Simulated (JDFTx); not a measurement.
## Run report: Ti, geometry relaxation (part 2 of 2)

Ti (P6₃/mmc, 2 atoms in the cell); Kohn-Sham DFT of a periodic cell, PBEsol, SG15-PBE-1.2, no spin polarisation (JDFTx 1.7.0 (patched build)); cutoff 1088.45 eV, 3×3×2 k-mesh, fermi-dirac of 0.05 eV. The structure derives from an entry of the Crystallography Open Database. The settings are looser than a standard set-up, so the numbers are not reference values.

Geometry of the input (Å; fractional positions):
```
2.9500  0.0000  0.0000
-1.4750  2.5548  0.0000
0.0000  0.0000  4.6800
Ti 0.6667  0.3333  0.7500
Ti 0.3333  0.6667  0.2500
```

## Log, continued
```
LatticeMinimize: Iter:   1  F: -115.228804765367968  |grad|_K:  1.225e-02  alpha:  3.000e+00  linmin: -1.000e+00

-------- Electronic minimization -----------
Will mix electronic density at each iteration.
	FillingsUpdate:  mu: +0.491995954  nElectrons: 24.000000
	FillingsUpdate:  mu: +0.539173091  nElectrons: 24.000000
SCF: Cycle:  0   F: -115.211780771137455   dF: -2.315e-02   |Residual|: 1.921e-01   |deigs|: 2.715e-03
	FillingsUpdate:  mu: +0.525289845  nElectrons: 24.000000
SCF: Cycle:  1   F: -115.227372880640104   dF: -1.559e-02   |Residual|: 6.722e-02   |deigs|: 3.118e-02
	FillingsUpdate:  mu: +0.519349892  nElectrons: 24.000000
[... 16 further cycles ...]
SCF: Cycle: 18   F: -115.229881629703385   dF: -8.531e-10   |Residual|: 1.016e-05   |deigs|: 2.357e-05
	FillingsUpdate:  mu: +0.522178546  nElectrons: 24.000000
SCF: Cycle: 19   F: -115.229881630441795   dF: -7.384e-10   |Residual|: 9.928e-06   |deigs|: 2.428e-05
SCF: Converged (|Delta E|<1.000000e-09 for 2 iters).

Setting wave functions to eigenvectors of Hamiltonian
# Lattice vectors:
R =
[      5.48293     -2.74146            0  ]
[            0      4.74835            0  ]
[            0            0      8.59729  ]
unit cell volume = 223.829

# Strain tensor in Cartesian coordinates:
[   -0.0164612            0            0  ]
[            0   -0.0164612            0  ]
[            0            0   -0.0278868  ]

# Stress tensor in Cartesian coordinates [Eh/a0^3]:
[ -1.16764e-05            0            0  ]
[            0 -1.16764e-05            0  ]
[            0            0 -7.03001e-06  ]

# Ionic positions in cartesian coordinates:
ion Ti   2.741463074177372   1.582784443875970   6.447967269632942 1
ion Ti   0.000000000000000   3.165568887751940   2.149322423210981 1

# Forces in Cartesian coordinates:
force Ti  -0.000000000000000   0.000000000000000   0.000000000000000 1
force Ti   0.000000000000000  -0.000000000000000   0.000000000000000 1

# Energy components:
   Eewald =      -86.2817366521899771
       EH =       22.5434023007920672
     Eloc =      -70.0255601866809201
      Enl =      -10.9624592288072513
      Exc =      -14.1571228663112034
       KE =       43.6538197527284595
-------------------------------------
     Etot =     -115.2296568804688377
       TS =        0.0002247499729573
-------------------------------------
        F =     -115.2298816304417954

LatticeMinimize: Iter:   2  F: -115.229881630441795  |grad|_K:  6.482e-04  alpha:  1.000e+00  linmin:  8.892e-01

-------- Electronic minimization -----------
Will mix electronic density at each iteration.
	FillingsUpdate:  mu: +0.522178546  nElectrons: 24.000000
	FillingsUpdate:  mu: +0.519833732  nElectrons: 24.000000
SCF: Cycle:  0   F: -115.229838950927217   dF: -4.823e-05   |Residual|: 9.346e-03   |deigs|: 2.690e-05
	FillingsUpdate:  mu: +0.520587252  nElectrons: 24.000000
SCF: Cycle:  1   F: -115.229876251025019   dF: -3.730e-05   |Residual|: 3.384e-03   |deigs|: 1.559e-03
	FillingsUpdate:  mu: +0.520907768  nElectrons: 24.000000
[... 9 further cycles ...]
SCF: Cycle: 11   F: -115.229884749630202   dF: -3.463e-10   |Residual|: 1.213e-05   |deigs|: 2.704e-05
	FillingsUpdate:  mu: +0.520733476  nElectrons: 24.000000
SCF: Cycle: 12   F: -115.229884750108610   dF: -4.784e-10   |Residual|: 2.233e-06   |deigs|: 3.686e-05
SCF: Converged (|Delta E|<1.000000e-09 for 2 iters).

Setting wave functions to eigenvectors of Hamiltonian
# Lattice vectors:
R =
[        5.488       -2.744            0  ]
[            0      4.75275            0  ]
[            0            0      8.60183  ]
unit cell volume = 224.362

# Strain tensor in Cartesian coordinates:
[   -0.0155508            0            0  ]
[            0   -0.0155508            0  ]
[            0            0   -0.0273737  ]

# Stress tensor in Cartesian coordinates [Eh/a0^3]:
[ -1.94975e-06            0            0  ]
[            0 -1.94975e-06            0  ]
[            0            0  1.86852e-06  ]

# Ionic positions in cartesian coordinates:
ion Ti   2.744000562235055   1.584249463289211   6.451370780960110 1
ion Ti   0.000000000000000   3.168498926578423   2.150456926986703 1

# Forces in Cartesian coordinates:
force Ti  -0.000000000000000  -0.000000000000000  -0.000000000000000 1
force Ti   0.000000000000000   0.000000000000000  -0.000000000000000 1

# Energy components:
   Eewald =      -86.2129901875461968
       EH =       22.5745467859447579
     Eloc =      -70.1222035270867252
      Enl =      -10.9618897460350038
      Exc =      -14.1550605800391924
       KE =       43.6479331554865908
-------------------------------------
     Etot =     -115.2296640992757943
       TS =        0.0002206508328186
-------------------------------------
        F =     -115.2298847501086101

LatticeMinimize: Iter:   3  F: -115.229884750108610  |grad|_K:  1.206e-04  alpha:  1.000e+00  linmin: -5.580e-01

-------- Electronic minimization -----------
Will mix electronic density at each iteration.
	FillingsUpdate:  mu: +0.520733476  nElectrons: 24.000000
	FillingsUpdate:  mu: +0.520578148  nElectrons: 24.000000
SCF: Cycle:  0   F: -115.229884227306783   dF: -3.603e-06   |Residual|: 1.188e-03   |deigs|: 1.439e-05
	FillingsUpdate:  mu: +0.520624098  nElectrons: 24.000000
SCF: Cycle:  1   F: -115.229884815929267   dF: -5.886e-07   |Residual|: 4.589e-04   |deigs|: 8.823e-05
	FillingsUpdate:  mu: +0.520652916  nElectrons: 24.000000
[... 3 further cycles ...]
SCF: Cycle:  5   F: -115.229884895109393   dF: -5.664e-10   |Residual|: 4.487e-06   |deigs|: 1.186e-05
	FillingsUpdate:  mu: +0.520650321  nElectrons: 24.000000
SCF: Cycle:  6   F: -115.229884895454845   dF: -3.455e-10   |Residual|: 1.736e-06   |deigs|: 2.655e-05
SCF: Converged (|Delta E|<1.000000e-09 for 2 iters).

Setting wave functions to eigenvectors of Hamiltonian
# Lattice vectors:
R =
[       5.4889     -2.74445            0  ]
[            0      4.75352            0  ]
[            0            0      8.60044  ]
unit cell volume = 224.399

# Strain tensor in Cartesian coordinates:
[   -0.0153903            0            0  ]
[            0   -0.0153903            0  ]
[            0            0   -0.0275306  ]

# Stress tensor in Cartesian coordinates [Eh/a0^3]:
[ -6.09495e-07            0            0  ]
[            0 -6.09495e-07            0  ]
[            0            0  9.31171e-07  ]

# Ionic positions in cartesian coordinates:
ion Ti   2.744448080718243   1.584507838205960   6.450329837578069 1
ion Ti  -0.000000000000000   3.169015676411920   2.150109945859356 1

# Forces in Cartesian coordinates:
force Ti  -0.000000000000000   0.000000000000000   0.000000000000000 1
force Ti   0.000000000000000  -0.000000000000000  -0.000000000000000 1

# Energy components:
   Eewald =      -86.2079422988406918
       EH =       22.5768063800015000
     Eloc =      -70.1292361756581641
      Enl =      -10.9617826509088392
      Exc =      -14.1549038395181341
       KE =       43.6473923193970350
-------------------------------------
     Etot =     -115.2296662655273281
       TS =        0.0002186299275178
-------------------------------------
        F =     -115.2298848954548447

LatticeMinimize: Iter:   4  F: -115.229884895454845  |grad|_K:  4.594e-05  alpha:  1.000e+00  linmin: -9.773e-01

-------- Electronic minimization -----------
Will mix electronic density at each iteration.
	FillingsUpdate:  mu: +0.520650321  nElectrons: 24.000000
	FillingsUpdate:  mu: +0.520620897  nElectrons: 24.000000
SCF: Cycle:  0   F: -115.229884721717752   dF: -1.252e-06   |Residual|: 6.557e-04   |deigs|: 1.500e-05
	FillingsUpdate:  mu: +0.520634478  nElectrons: 24.000000
SCF: Cycle:  1   F: -115.229884899434438   dF: -1.777e-07   |Residual|: 2.426e-04   |deigs|: 3.050e-05
	FillingsUpdate:  mu: +0.520641280  nElectrons: 24.000000
[... 2 further cycles ...]
SCF: Cycle:  4   F: -115.229884922704017   dF: -6.040e-10   |Residual|: 4.552e-06   |deigs|: 1.179e-05
	FillingsUpdate:  mu: +0.520640391  nElectrons: 24.000000
SCF: Cycle:  5   F: -115.229884923008669   dF: -3.047e-10   |Residual|: 1.925e-06   |deigs|: 1.235e-05
SCF: Converged (|Delta E|<1.000000e-09 for 2 iters).

Setting wave functions to eigenvectors of Hamiltonian
# Lattice vectors:
R =
[      5.48932     -2.74466            0  ]
[            0      4.75389            0  ]
[            0            0       8.5994  ]
unit cell volume = 224.407

# Strain tensor in Cartesian coordinates:
[   -0.0153138            0            0  ]
[            0   -0.0153138            0  ]
[            0            0   -0.0276478  ]

# Stress tensor in Cartesian coordinates [Eh/a0^3]:
[ -6.69956e-08            0            0  ]
[            0 -6.69956e-08            0  ]
[            0            0  1.67149e-08  ]

# Ionic positions in cartesian coordinates:
ion Ti   2.744661193449423   1.584630878898681   6.449552281703623 1
ion Ti   0.000000000000000   3.169261757797362   2.149850760567874 1

# Forces in Cartesian coordinates:
force Ti  -0.000000000000000  -0.000000000000000   0.000000000000000 1
force Ti   0.000000000000000   0.000000000000000  -0.000000000000000 1

# Energy components:
   Eewald =      -86.2067519203680632
       EH =       22.5773387318556900
     Eloc =      -70.1308849595895367
      Enl =      -10.9617376781689977
      Exc =      -14.1548664369558637
       KE =       43.6472347800655172
-------------------------------------
     Etot =     -115.2296674831612648
       TS =        0.0002174398473993
-------------------------------------
        F =     -115.2298849230086688

LatticeMinimize: Iter:   5  F: -115.229884923008669  |grad|_K:  3.484e-06  alpha:  1.000e+00  linmin: -7.916e-01
LatticeMinimize: Converged (|Delta F|<1.000000e-06 for 2 iters).

Dumping 'run.eigStats' ...
	eMin: -1.563359 at state 0 ( [ +0.000000 +0.000000 +0.000000 ] spin 0 )
	HOMO: +0.514242 at state 5 ( [ +0.333333 +0.333333 +0.500000 ] spin 0 )
	mu  : +0.520640
	LUMO: +0.526126 at state 1 ( [ +0.000000 +0.000000 +0.500000 ] spin 0 )
	eMax: +0.653384 at state 4 ( [ +0.333333 +0.333333 +0.000000 ] spin 0 )
	HOMO-LUMO gap: +0.011884
	Optical gap  : +0.049093 at state 2 ( [ +0.000000 +0.333333 +0.000000 ] spin 0 )
Done!
```

## Trajectory as extended XYZ (Å, eV, eV/Å), 6 frames, from step=0 to step=5
```
2
Lattice="2.9500 0.0000 0.0000 -1.4750 2.5548 0.0000 0.0000 0.0000 4.6800" Properties=species:S:1:pos:R:3:forces:R:3 step=0 energy=-3135.51830
Ti    1.4750    0.8516    3.5100    0.0000   0.0000   0.0000
Ti    0.0000    1.7032    1.1700    0.0000   0.0000   0.0000
2
Lattice="2.9401 0.0000 0.0000 -1.4700 2.5462 0.0000 0.0000 0.0000 4.6536" Properties=species:S:1:pos:R:3:forces:R:3 step=1 energy=-3135.53551
Ti    1.4700    0.8487    3.4902    0.0000   0.0000   0.0000
Ti    0.0000    1.6974    1.1634    0.0000   0.0000   0.0000
2
Lattice="2.9014 0.0000 0.0000 -1.4507 2.5127 0.0000 0.0000 0.0000 4.5495" Properties=species:S:1:pos:R:3:forces:R:3 step=2 energy=-3135.56482
Ti    1.4507    0.8376    3.4121    0.0000   0.0000   0.0000
Ti    0.0000    1.6751    1.1374    0.0000   0.0000   0.0000
2
Lattice="2.9041 0.0000 0.0000 -1.4521 2.5150 0.0000 0.0000 0.0000 4.5519" Properties=species:S:1:pos:R:3:forces:R:3 step=3 energy=-3135.56490
Ti    1.4521    0.8383    3.4139    0.0000   0.0000   0.0000
Ti    0.0000    1.6767    1.1380    0.0000   0.0000   0.0000
2
Lattice="2.9046 0.0000 0.0000 -1.4523 2.5155 0.0000 0.0000 0.0000 4.5512" Properties=species:S:1:pos:R:3:forces:R:3 step=4 energy=-3135.56490
Ti    1.4523    0.8385    3.4134    0.0000   0.0000   0.0000
Ti    0.0000    1.6770    1.1378    0.0000   0.0000   0.0000
2
Lattice="2.9048 0.0000 0.0000 -1.4524 2.5157 0.0000 0.0000 0.0000 4.5506" Properties=species:S:1:pos:R:3:forces:R:3 step=5 energy=-3135.56491
Ti    1.4524    0.8386    3.4130    0.0000   0.0000   0.0000
Ti    0.0000    1.6771    1.1377    0.0000   0.0000   0.0000
```

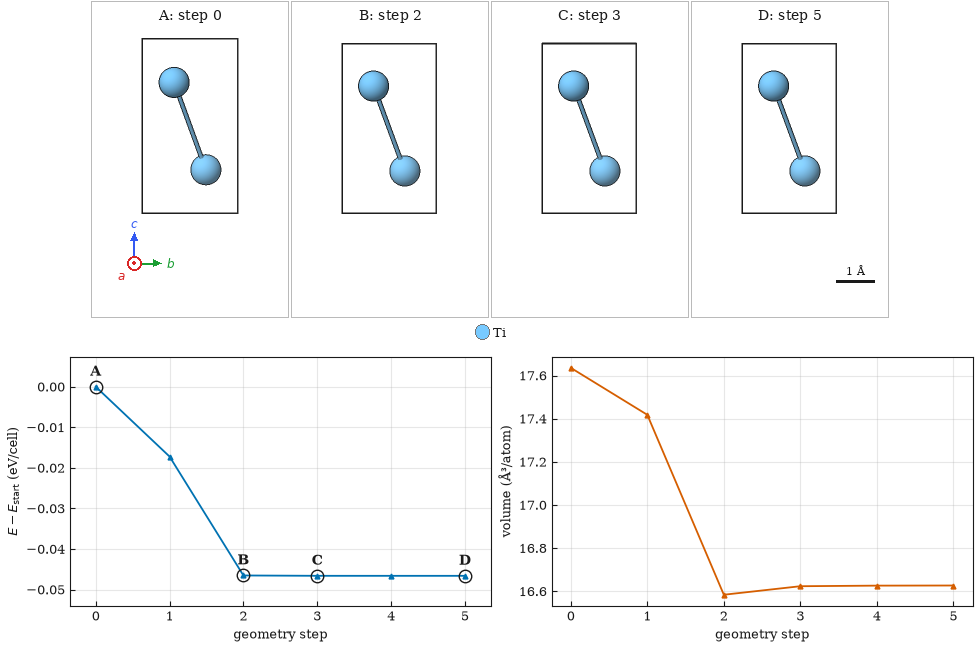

*Frames of the relaxation (ball-and-stick view of the cell of the calculation, along the a axis) above the curves, on which the letters mark them (steps are counted from 0).*

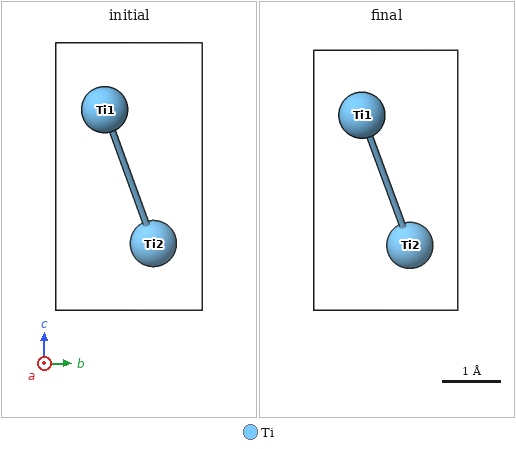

*Before (left) and after (right) the relaxation, at one scale (ball-and-stick view of the cell of the calculation, along the a axis).*

Over 5 geometry steps the energy falls by 46.6 meV per cell of the calculation. All forces vanish by symmetry, so only the cell relaxes. The atoms keep their places relative to the cell (all moves are under 0.005 Å). The drawn cell changes as follows: a = b 2.950 → 2.905 Å (−1.5 %), c 4.680 → 4.551 Å (−2.8 %); the volume changes by −5.7 %. Among the contacts that change: Ti1–Ti2 2.894 → 2.827 Å, Ti1–Ti1 2.950 → 2.905 Å. The space group stays P6_3/mmc (No. 194). (Atoms are counted from 1 in the order of the input.)

## Results in brief

| quantity | value |
| --- | --- |
| outcome | converged |
| space group (tolerance 0.01 Å) | P6₃/mmc (194) |
| electrons treated | 24 |
| free energy | −3135.5649 eV |
| Fermi energy | 14.167 eV |
| gap on the k-point mesh | none (metallic) |
| pressure | 0.00 GPa |
| final volume | 33.25 Å³ |
| largest force (length of the vector) at the end | under 0.001 eV/Å |
| final cell | a = 2.905 Å, b = 2.905 Å, c = 4.551 Å, α = 90.00°, β = 90.00°, γ = 120.00° |

## Notes

Settings noted for this run: functional set to PBEsol. The settings depart from the standard set-up of this series, which can bear on the numbers. Points of doubt noted for this run: coarse mesh.

Hardware: one thread of Intel Xeon Platinum 8488C (Sapphire Rapids). The host was shared with other jobs.
